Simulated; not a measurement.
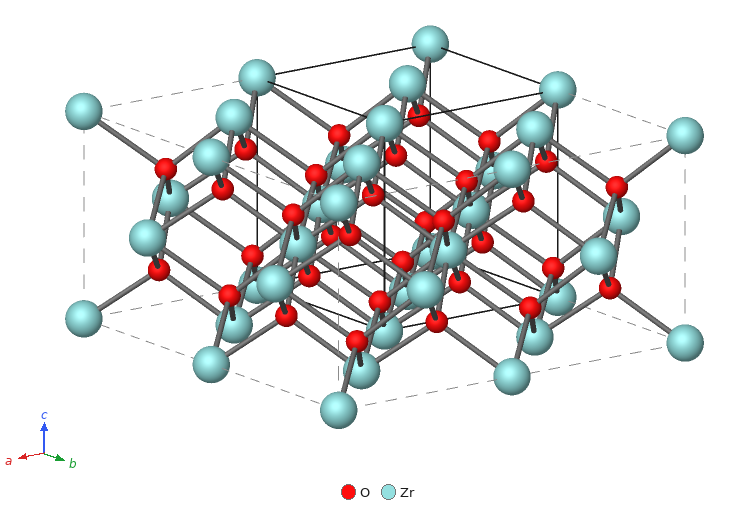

The figure gives a ball-and-stick picture of the atoms, viewed from a general direction. One drawn cell (a repeat of the simulation cell) is drawn solid; the view covers 2×2×1 cells. Cell: a = 5.070 Å, b = 5.070 Å, c = 5.070 Å, α = 90.00°, β = 90.00°, γ = 90.00°.

What can be read from this drawing?

It has the composition ZrO2. No point symmetry survives, so the space group is P1. It is a distorted form of a face-centred cubic structure, space group Fm-3m (No. 225) within 0.45 Å: fluorite (CaF₂ type). Atoms per cell: 12 (4 Zr, 8 O). O is linked to four Zr in a distorted tetrahedral arrangement at about 2.0 to 2.4 Å. The neighbours of Zr are eight O in a distorted cubic arrangement at about 2.0 to 2.4 Å. Some metal-metal contacts may not be counted. The bonds build a three-dimensional framework.

It goes back to a structure as deposited in the Crystallography Open Database. The cell was then strained or its atoms displaced on purpose. It went into a calculation with the program.

At this level of theory the run's own cell isn't at rest (compressed, at 11 GPa and forces up to 2.6 eV/Å), so its distances can differ from those at equilibrium, the more so the softer the solid.

Cost: the PBE single point behind this (3 atoms in its input) took 25 s of wall time on one thread of Intel Xeon at 2.5 GHz (Skylake/Cascade Lake), with a peak memory of 0.45 GiB. Command: `dft run input.yaml --threads 1 --pin off --max-ram 2560MiB --backend cpu --events-out ev --progress --plain --runs-dir out`. The host was shared, and the program was a development build.
